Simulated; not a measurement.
# NbN: a changed input and its effect

System: NbN (Fm-3m, 4 atoms in the cell).
Method of run A: DFT PBEsol+U, scalar-relativistic, plane waves, PAW, Ueff = 8 eV on Nb atom 1 d; Ueff = 8 eV on Nb atom 3 d, no spin polarisation.

The structure derives from an entry of the Crystallography Open Database. Text and figures count atoms from 1; the logs count them from 0 in places.

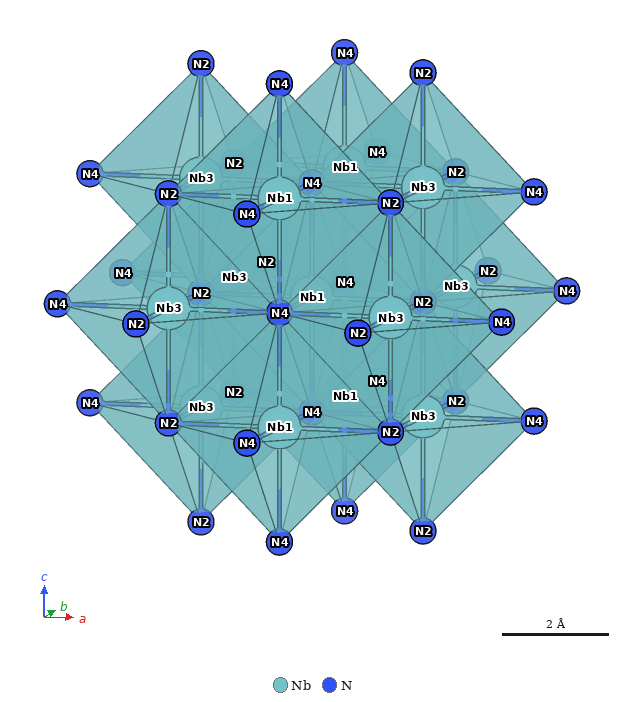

The input geometry (polyhedral view of the cell 2 times as large as that of the calculation, set on its symmetry axes, seen slightly off an axis; polyhedra are completed across the faces of the cell; atoms are numbered from 1 in the order of the input).

**Input file, run A**
```yaml
crystal:
  lattice:
    - [0.0, 2.19450073, 2.19450073]
    - [4.38900146, 2.19450073, 2.19450073]
    - [4.38900146, 4.38900146, 0.0]
  atoms:
    - { symbol: Nb, position: [0.5, 0.5, 0.0] }
    - { symbol: "N", position: [0.0, 0.0, 0.0] }
    - { symbol: Nb, position: [0.5, 0.5, 0.5] }
    - { symbol: "N", position: [0.0, 0.0, 0.5] }
basis:
  ecutwfc: 420
  ecutrho_ratio: 4
kpoints:
  mp_grid: { grid: [7, 7, 7] }
hamiltonian:
  xc: pbesol
  hubbard:
    sites: [{ site: 0, l: d, u_eff: 8.0 }, { site: 2, l: d, u_eff: 8.0 }]
scf:
  occupations: { method: gaussian, width: 0.05 }
  lower_state_search: "off"
  max_iter: 150
output:
  forces: true
  stress: true
  eigenvalues: true
  populations: true
  hubbard: { sites: [{ site: 0, l: d }, { site: 2, l: d }] }
```

Command:
```bash
dft run input.yaml --threads 2 --pin off --max-ram 3072MiB --backend cpu --events-out ev --progress --plain --runs-dir out
```

Hardware: 2 threads of Arm Neoverse N1, 98 GiB of memory available, shared host.

**Output, shortened to warnings, some set-up lines, iterations and results (run A)**
```
Basis set: ecut = 420 eV, 823 PW (Γ), FFT grids on a1, a2−a3, −a1+a2, exchange–correlation on 48×48×60 points (8 copies of the dense FFT grid, shifted against one another)
Symmetry: 32 space group operations
k-points: 40 of 343
Initial density: superposition of atomic densities (chi_scale 0.1, normalization cell, long waves of neutral atoms under a Hubbard term (reshape's long-wave potential 0.00 eV rms, cloud 2.35 Å wide))
[...]
SCF iter   1: F=—  HF=-9735.754982 eV  |F-HF|=—  |Δ(HF+E_count)|=         —  Δρ=1.21e-1  dr2=8.41e0  ethr=3.10e-3  ⟨swp⟩=5.7  Hψ=3775  notcnv=0
SCF iter   2: F=—  HF=-9734.024866 eV  |F-HF|=—  |Δ(HF+E_count)|=    1.73e0  Δρ=4.95e-2  dr2=9.37e-1  ethr=3.10e-3  ⟨swp⟩=2.2  Hψ=1774  notcnv=0  defer=6
SCF iter   3: F=—  HF=-9733.874535 eV  |F-HF|=—  |Δ(HF+E_count)|=   1.50e-1  Δρ=2.26e-2  dr2=9.72e-2  ethr=2.60e-3  ⟨swp⟩=2.1  Hψ=1436  notcnv=0  defer=5
SCF iter   4: F=—  HF=-9733.885616 eV  |F-HF|=—  |Δ(HF+E_count)|=   1.11e-2  Δρ=2.27e-3  dr2=1.41e-3  ethr=2.70e-4  ⟨swp⟩=2.2  Hψ=1437  notcnv=0  defer=5
SCF iter   5: F=—  HF=-9733.885941 eV  |F-HF|=—  |Δ(HF+E_count)|=   3.25e-4  Δρ=5.81e-4  dr2=7.13e-5  ethr=3.92e-6  ⟨swp⟩=2.6  Hψ=1633  notcnv=0  defer=4
SCF iter   6: F=—  HF=-9733.886015 eV  |F-HF|=—  |Δ(HF+E_count)|=   7.44e-5  Δρ=2.48e-4  dr2=1.62e-5  ethr=1.98e-7  ⟨swp⟩=2.1  Hψ=1457  notcnv=0  defer=3
SCF iter   7: F=—  HF=-9733.886078 eV  |F-HF|=—  |Δ(HF+E_count)|=   6.25e-5  Δρ=2.19e-4  dr2=1.31e-5  ethr=4.49e-8  ⟨swp⟩=2.0  Hψ=1586  notcnv=0  defer=3
SCF iter   8: F=—  HF=-9733.886204 eV  |F-HF|=—  |Δ(HF+E_count)|=   1.26e-4  Δρ=1.18e-4  dr2=3.62e-6  ethr=3.65e-8  ⟨swp⟩=3.2  Hψ=2036  notcnv=0  defer=3
SCF iter   9: F=—  HF=-9733.886223 eV  |F-HF|=—  |Δ(HF+E_count)|=   1.91e-5  Δρ=4.93e-5  dr2=8.20e-7  ethr=1.01e-8  ⟨swp⟩=2.4  Hψ=1720  notcnv=0  defer=3
SCF iter  10: F=-9733.886225 eV  HF=-9733.886225 eV  |F-HF|=3.99e-9  |Δ(HF+E_count)|=   2.60e-6  Δρ=8.19e-6  dr2=1.62e-8  ethr=2.78e-10  ⟨swp⟩=4.5  Hψ=4127  notcnv=0
SCF 1 converged in 10 iterations: F = -9733.886225 eV  dr2 = 1.62e-8
SCF converged after 10 iterations
Free energy (F): -9733.886225 eV
Harris-Foulkes:  -9733.886225 eV  (|F-HF|=3.99e-9)
Internal energy: -9733.882785 eV  (E = F + TS)
E sigma→0 (E₀):  -9733.884505 eV
Entropy (-TS):   -0.003440 eV (-0.860 meV/atom)
Fermi energy:    20.721055 eV
--- Per-component energies (eV) ---
  E_band       = -16.503095
  E_kinetic    = 1057.457046
  E_local      = -1438.547826  (includes V_loc(G=0)·N_el)
  E_nonlocal   = 329.925349
  E_hartree    = 432.188257
  E_xc         = -471.798931
  E_vxc        = -582.131989  (∫ρ·V_xc dr)
  E_hubbard    = 18.362121  (on-site DFT+U / exact-exchange correction)
  E_vhub       = 6.081196  (the Hubbard potential's part of the band-sum identity)
  E_paw        = -6278.926951  (= ΣΔE_a)
  E_vpaw       = -253.659701  (= ΣTr[D̂ρ^β])
  E_aug_tail   = 0.000191  (compensation charges beyond the density's cutoff)
  E_ewald      = -3382.975656
  E_core_change = 0.433616  (= ΣΔE_core)
  E_smearing   = -0.003440  (= −TS)
  E_closure    = 0.000000  (closes the sum)
  Σ components = -9733.886225   (vs F -9733.886225, Δ=0.00e0)
--- Forces (eV/Å), atoms counted from 1 ---
  atom   1  Nb    -0.00000000    -0.00000000     0.00000000
  atom   2  N     -0.00000000    -0.00000000    -0.00000000
  atom   3  Nb    -0.00000000     0.00000000    -0.00000000
  atom   4  N     -0.00000000     0.00000000     0.00000000
  max |Σ_I F_I| component: 1.01e-29 eV/Å
--- Stress (GPa, compression-positive) ---
        4.122821      -0.000000       0.000000
       -0.000000       4.764468      -0.000000
        0.000000       0.000000       4.764468
  P = ⅓ Tr σ = 4.5506 GPa (45.506 kbar)
Occupation matrices written to [file]
--- Löwdin populations: 4 sites ---
  site symbol       q [e]
     0     Nb     12.2096
     1      N      5.7146
     2     Nb     12.2096
     3      N      5.7146
  spilling = 0.004211 (of n_electrons = 36.000000)
--- Occupation matrices: 2 shells (run DFT+U table (all-electron-ortho-atomic); ε = 7.53e-3) ---
  Nb0 d_4D: site group Oh (m-3m); on the run's cell D4h (4/mmm)
  Nb0 d_4D -      Tr n = 1.9152  λ = 0.282 0.282 0.447 0.447 0.457  [2× z2 0.50 (Eg 1.00) Eg(1.00)/A1g(0.50) | 2× xz 0.50 (T2g 1.00) T2g(1.00)/Eg(1.00) | yz 1.00 (T2g 1.00) T2g(1.00)/B1g(1.00)]
  Nb2 d_4D: site group Oh (m-3m); on the run's cell D4h (4/mmm)
  Nb2 d_4D -      Tr n = 1.9152  λ = 0.282 0.282 0.447 0.447 0.457  [2× z2 0.50 (Eg 1.00) Eg(1.00)/A1g(0.50) | 2× xz 0.50 (T2g 1.00) T2g(1.00)/Eg(1.00) | yz 1.00 (T2g 1.00) T2g(1.00)/B1g(1.00)]
  Tr n, λ and their labels are of the run-group-symmetrised matrices; stabiliser: 64 of 64 elements of G0×{1,Θ} (closed), max defect 1.2e-15 at τ = 1.6e-3
```

The input of run B differs as follows (lines with − go, lines with + come):
```diff
+magnetization:
+  spin_polarized: true
+  initial_magnetization: 0.0
+  spin_locking: { lock_magnetization: hard }
```

How does run B compare with run A?

The total moment is fixed by the input in run B, so the state need not be the lowest. The energy is the same within 0.01 meV per atom. With spin allowed, the absolute moment of the cell comes to 0.00 μB. No starting moments were typed, and not all magnetic orders were tried. The SCF takes 11 iterations against 10.

**Output, shortened to warnings, some set-up lines, iterations and results (run B)**
```
Warning: output.stress: scf.convergence.dr2_threshold = 1e-7 eV (the SCF's general default) is looser than the 4e-10 eV advised for a printed stress (1e-10 eV for each atom of the cell: 4). What an SCF threshold leaves in a stress goes as its square root, and in the free energy as the threshold itself, and one threshold admits the most on a small cell: of the crystals measured, under no hybrid …
Basis set: ecut = 420 eV, 823 PW (Γ), FFT grids on a1, a2−a3, −a1+a2, exchange–correlation on 48×48×60 points (8 copies of the dense FFT grid, shifted against one another)
Symmetry: 32 space group operations
k-points: 40 of 343
Initial density: superposition of atomic densities (chi_scale 0.1, normalization cell, long waves kept (reshape's long-wave potential 0.00 eV rms))
[...]
SCF iter   1: F=—  HF=-9735.754978 eV  |F-HF|=—  |Δ(HF+E_count)|=         —  Δρ=6.07e-2 (↑6.07e-2 ↓6.07e-2)  dr2=8.41e0  dr2_m=0.00e0  M=0.000 μB ∫|m|=0.000 μB  β_m=0.30  …
SCF iter   2: F=—  HF=-9734.472960 eV  |F-HF|=—  |Δ(HF+E_count)|=    1.28e0  Δρ=3.64e-2 (↑3.64e-2 ↓3.64e-2)  dr2=2.91e0  dr2_m=0.00e0  M=0.000 μB ∫|m|=0.000 μB  β_m=0.49  …
SCF iter   3: F=—  HF=-9733.870384 eV  |F-HF|=—  |Δ(HF+E_count)|=   6.03e-1  Δρ=1.35e-2 (↑1.35e-2 ↓1.35e-2)  dr2=1.36e-1  dr2_m=0.00e0  M=0.000 μB ∫|m|=0.000 μB  β_m=0.75  …
SCF iter   4: F=—  HF=-9733.888046 eV  |F-HF|=—  |Δ(HF+E_count)|=   1.77e-2  Δρ=2.65e-3 (↑2.65e-3 ↓2.65e-3)  dr2=1.21e-2  dr2_m=0.00e0  M=0.000 μB ∫|m|=0.000 μB  β_m=0.76  …
SCF iter   5: F=—  HF=-9733.885964 eV  |F-HF|=—  |Δ(HF+E_count)|=   2.08e-3  Δρ=4.51e-4 (↑4.51e-4 ↓4.51e-4)  dr2=1.41e-4  dr2_m=0.00e0  M=0.000 μB ∫|m|=0.000 μB  β_m=0.88  …
SCF iter   6: F=—  HF=-9733.886039 eV  |F-HF|=—  |Δ(HF+E_count)|=   7.49e-5  Δρ=1.28e-4 (↑1.28e-4 ↓1.28e-4)  dr2=1.55e-5  dr2_m=0.00e0  M=0.000 μB ∫|m|=0.000 μB  β_m=0.94  …
SCF iter   7: F=—  HF=-9733.886111 eV  |F-HF|=—  |Δ(HF+E_count)|=   7.23e-5  Δρ=1.10e-4 (↑1.10e-4 ↓1.10e-4)  dr2=1.36e-5  dr2_m=0.00e0  M=0.000 μB ∫|m|=0.000 μB  β_m=0.97  …
SCF iter   8: F=—  HF=-9733.886164 eV  |F-HF|=—  |Δ(HF+E_count)|=   5.27e-5  Δρ=8.75e-5 (↑8.75e-5 ↓8.75e-5)  dr2=8.60e-6  dr2_m=0.00e0  M=0.000 μB ∫|m|=0.000 μB  β_m=0.98  …
SCF iter   9: F=—  HF=-9733.886183 eV  |F-HF|=—  |Δ(HF+E_count)|=   1.94e-5  Δρ=8.17e-5 (↑8.17e-5 ↓8.17e-5)  dr2=7.71e-6  dr2_m=0.00e0  M=0.000 μB ∫|m|=0.000 μB  β_m=0.99  …
SCF iter  10: F=—  HF=-9733.886224 eV  |F-HF|=—  |Δ(HF+E_count)|=   4.14e-5  Δρ=1.37e-5 (↑1.37e-5 ↓1.37e-5)  dr2=2.18e-7  dr2_m=0.00e0  M=0.000 μB ∫|m|=0.000 μB  β_m=1.00  …
SCF iter  11: F=-9733.886225 eV  HF=-9733.886225 eV  |F-HF|=3.78e-10  |Δ(HF+E_count)|=   9.41e-7  Δρ=2.79e-6 (↑2.79e-6 ↓2.79e-6)  dr2=1.02e-8  dr2_m=0.00e0  M=0.000 μB …
SCF 1 converged in 11 iterations: F = -9733.886225 eV  dr2 = 1.02e-8
SCF converged after 11 iterations
Stability checked in part: among states of this total moment the steps that led to this state did not find it unstable. No probe was made; neither looks for a lower state of another moment (fixed_total_moment; see scf.lower_state_search)
Magnetization: 0.0000 μB (18.0000 up, 18.0000 down)
Absolute magnetization: 0.0000 μB (∫|ρ↑−ρ↓|)
Spin contamination: 0.0000 ħ² per cell (⟨S²⟩ above its minimum at these occupations)
Per-site moments (μB) at R_I (Å): [(0.0, 0.9052315511250002), (0.0, 0.9052315511250002), (0.0, 0.9052315511250002), (0.0, 0.9052315511250002)]
Free energy (F): -9733.886225 eV
Harris-Foulkes:  -9733.886225 eV  (|F-HF|=3.78e-10)
Internal energy: -9733.882782 eV  (E = F + TS)
E sigma→0 (E₀):  -9733.884504 eV
Entropy (-TS):   -0.003443 eV (-0.861 meV/atom)
Fermi energy:    20.721018 (↑ 20.721018, ↓ 20.721018) eV
--- Per-component energies (eV) ---
  E_band       = -16.501805
  E_kinetic    = 1057.456266
  E_local      = -1438.545712  (includes V_loc(G=0)·N_el)
  E_nonlocal   = 329.924782
  E_hartree    = 432.187101
  E_xc         = -471.798856
  E_vxc        = -582.131898  (∫ρ·V_xc dr)
  E_hubbard    = 18.362112  (on-site DFT+U / exact-exchange correction)
  E_vhub       = 6.080861  (the Hubbard potential's part of the band-sum identity)
  E_paw        = -6278.926626  (= ΣΔE_a)
  E_vpaw       = -253.659227  (= ΣTr[D̂ρ^β])
  E_aug_tail   = 0.000191  (compensation charges beyond the density's cutoff)
  E_ewald      = -3382.975656
  E_core_change = 0.433616  (= ΣΔE_core)
  E_smearing   = -0.003443  (= −TS)
  E_closure    = 0.000000  (closes the sum)
  Σ components = -9733.886225   (vs F -9733.886225, Δ=0.00e0)
--- Forces (eV/Å), atoms counted from 1 ---
  atom   1  Nb    -0.00000000     0.00000000     0.00000000
  atom   2  N      0.00000000     0.00000000    -0.00000000
  atom   3  Nb    -0.00000000    -0.00000000    -0.00000000
  atom   4  N     -0.00000000     0.00000000    -0.00000000
  max |Σ_I F_I| component: 2.44e-29 eV/Å
--- Stress (GPa, compression-positive) ---
        4.123617      -0.000000       0.000000
       -0.000000       4.764530      -0.000000
       -0.000000       0.000000       4.764530
  P = ⅓ Tr σ = 4.5509 GPa (45.509 kbar)
Occupation matrices written to [file]
--- Löwdin populations: 4 sites ---
  site symbol       q [e]    m [muB]
     0     Nb     12.2096     0.0000
     1      N      5.7146     0.0000
     2     Nb     12.2096     0.0000
     3      N      5.7146     0.0000
  spilling = 0.004211 (of n_electrons = 36.000000)
--- Occupation matrices: 2 shells (run DFT+U table (all-electron-ortho-atomic); ε = 5.43e-3) ---
  Nb0 d_4D: site group Oh (m-3m); on the run's cell D4h (4/mmm)
[...]
```

**The two runs side by side**

| quantity | run A | run B |
| --- | --- | --- |
| outcome | converged | converged |
| free energy per atom (eV) | −2433.4716 | −2433.4716 |
| energy per atom, smearing taken to zero (eV) | −2433.4711 | −2433.4711 |
| gap on the mesh (eV) | 0.00 | 0.00 |
| pressure (GPa) | 4.55 | 4.55 |
| largest force (eV/Å) | 0.000 | 0.000 |
| SCF iterations | 10 | 11 |
| irreducible k-points | 40 | 40 |
| plane waves at Γ | 823 | 823 |
| net moment of the cell (μB) | – | 0.00 |
| absolute moment of the cell (μB) | – | 0.00 |
| wall time (shared host) | 4.6 s | 4.9 s |

For run B: Warnings: the SCF threshold is looser than advised for the printed stress.
